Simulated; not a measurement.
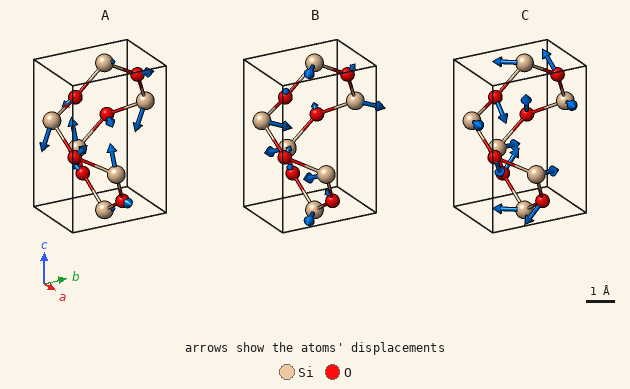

Modes of solid SiO₂, space group P3₂21 (No. 154), at the zone centre (one member of each degenerate set). The blue arrows are the displacements of the atoms (eigenvector over the root of the mass), of arbitrary overall length and sign. The picture is a ball-and-stick view of the cell of the calculation, seen slightly off an axis.

These are results of an electronic-structure code, DFT PBE+D3(BJ), scalar-relativistic, plane waves, PAW, not measurements.

Frequencies are those without the non-analytic (LO–TO) term.

### Which are infrared-active and which Raman-active?

A is E, infrared- and Raman-active by symmetry (676 cm⁻¹). B is A₂, infrared-active by symmetry (751 cm⁻¹). C is A₁, Raman-active by symmetry (336 cm⁻¹).

A run of the PBE+D3(BJ) phonon calculation behind this took 48 s (wall time) on 2 threads of Intel Xeon 6975P-C (Granite Rapids), with a peak memory of 0.58 GiB. The host was shared, and the program was a development build.
